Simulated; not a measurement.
## Electronic structure of SiMo$_{3}$ in real space

Input

```
crystal:
  lattice:
    - [-4.8615836805, 4.8615836805, 0.0]
    - [0.0, 4.8615836805, -4.8615836805]
    - [-4.8615836805, 0.0, -4.8615836805]
  atoms:
    - { symbol: Si, position: [0.75, 0.75, 0.75] }
    - { symbol: Si, position: [0.25, 0.25, 0.25] }
    - { symbol: Si, position: [0.5, 0.5, 0.5] }
    - { symbol: Si, position: [1.0, 0.0, 1.0] }
    - { symbol: Mo, position: [0.375, 0.125, 0.625] }
    - { symbol: Mo, position: [0.875, 0.625, 0.125] }
    - { symbol: Mo, position: [0.625, 0.875, 0.375] }
    - { symbol: Mo, position: [0.125, 0.375, 0.875] }
    - { symbol: Mo, position: [0.625, 0.125, 0.875] }
    - { symbol: Mo, position: [0.125, 0.625, 0.375] }
    - { symbol: Mo, position: [0.375, 0.875, 0.125] }
    - { symbol: Mo, position: [0.875, 0.375, 0.625] }
    - { symbol: Mo, position: [0.875, 0.125, 0.375] }
    - { symbol: Mo, position: [0.375, 0.625, 0.875] }
    - { symbol: Mo, position: [0.125, 0.875, 0.625] }
    - { symbol: Mo, position: [0.625, 0.375, 0.125] }
basis:
  ecutwfc: 420
kpoints:
  mp_grid: { grid: [6, 6, 6] }
hamiltonian:
  xc: pbesol
scf:
  occupations: { method: gaussian, width: 0.1 }
output:
  forces: true
  stress: true
  eigenvalues: true
  write_density: true
  write_potential: true
  elf: true
  volumetric_format: npy
relax:
  adjacent_minimum: "off"
  f_tol: 0.015
  max_steps: 60
  cell: { stress_tol: 0.15 }
```

Launched as:

```sh
dft run input.yaml --threads 2 --pin off --max-ram 5120MiB --backend cpu --events-out ev --progress --plain --runs-dir out
```

Space group Pm-3n; a cell that goes back to a database of computed crystals (as listed there, or changed since), not necessarily the ambient phase; computed without spin polarisation.

The calculation used an electronic-structure code, DFT PBEsol, scalar-relativistic, plane waves, PAW.

In a PAW calculation such maps are meaningful between the atoms, not at the nuclei.

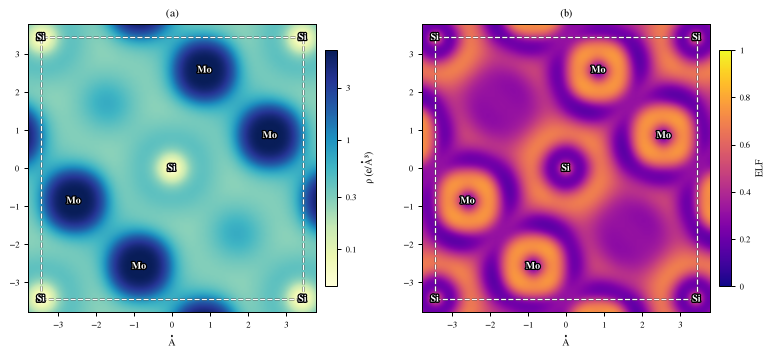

Figure 1. (a) valence charge density (pseudo); (b) electron localisation function on the (101) plane of the calculation cell.

Read the bonding off the picture.

Answer. The section cuts through Si and Mo sites.
Mo–Mo (2.43 Å): the density is about 0.65 e/Å³ at the midpoint; the ELF is about 0.30 at the midpoint.
Si–Mo (2.72 Å): the density is about 0.32 e/Å³ at the midpoint; the ELF peaks at about 0.65 in the valence shell of Si, 0.9 Å from its nucleus, and is about 0.30 at the midpoint.
Between the atoms the lowest density in this plane is 0.27 e/Å³.
The features right at Mo lie inside the PAW spheres, where the map follows smoothed inner orbitals and isn't to be read closely.

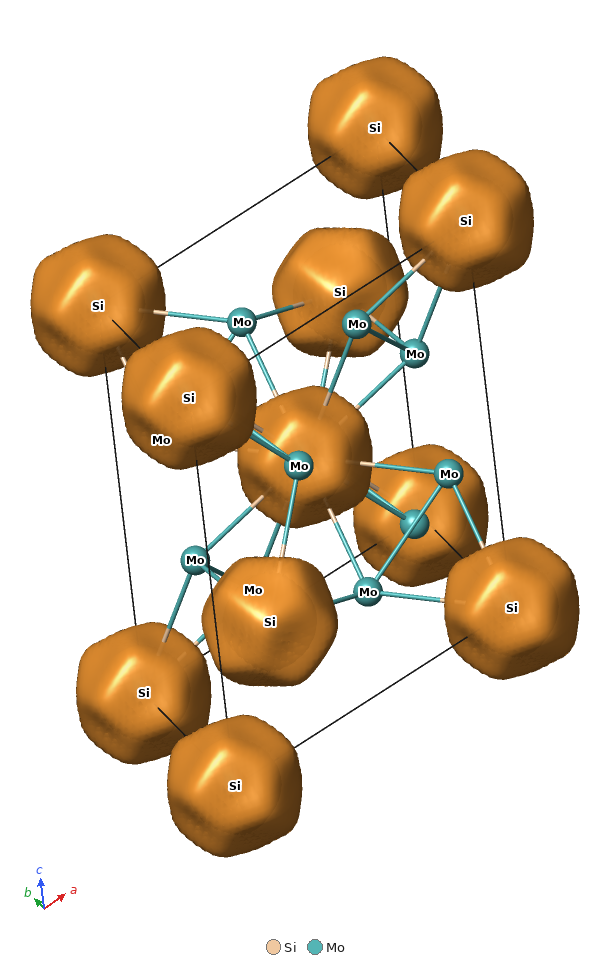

Figure 2. Isosurface of the electron localisation function at 0.6 (orange), seen slightly off an axis. Only the valence region is drawn (cores and ρ < 0.01 e/Å³ removed). Sticks mark near contacts.

Where are the electrons localised?

Answer. At this value the surface marks out four regions wrapped around Si (the valence shell of each), counted in one cell of 16 atoms. Any copies at cell faces, edges or corners count once.

Does the calculation give a band gap?

Answer. It is metallic or semimetallic at this level of theory: no gap opens.

Cost: the PBEsol cell relaxation behind this (16 atoms in its input) took 50 s of wall time on 2 threads of Intel Xeon Platinum 8259CL (Skylake/Cascade Lake), with a peak memory of 0.88 GiB. The host was shared with other jobs. The program was a development build.
